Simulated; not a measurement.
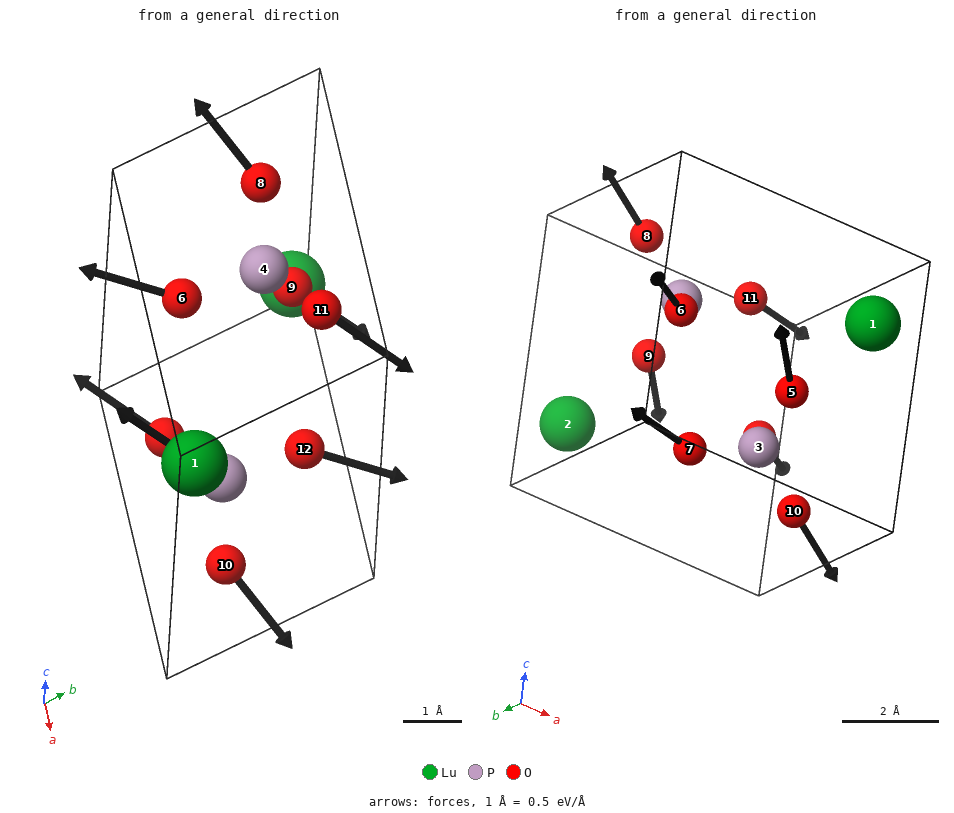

Spheres-only model, viewed from two general directions. The parallelepiped is the simulation cell. The arrows are the computed forces on the atoms.

System: LuPO₄. The numbers come from an electronic-structure code, DFT, PAW plane waves, PBE, using an energy cutoff of 420 eV, 6×6×6 k-mesh, Fermi-Dirac smearing of 0.082 eV, no spin polarisation.

Question: Do the forces show a relaxed structure?

Answer: No. The atoms still feel forces of up to about 0.81 eV/Å, far above a usual threshold of 0.01 to 0.03 eV/Å.

The geometry is that of a measured structure from the Crystallography Open Database, scaled to 102.2 % of the listed volume, without relaxation. An electronic-structure calculation with the program was run on it.

Run time: the run behind this (12 atoms in its input) needed 1.7 min of wall time on one thread (processor not recorded). The program was a development build.
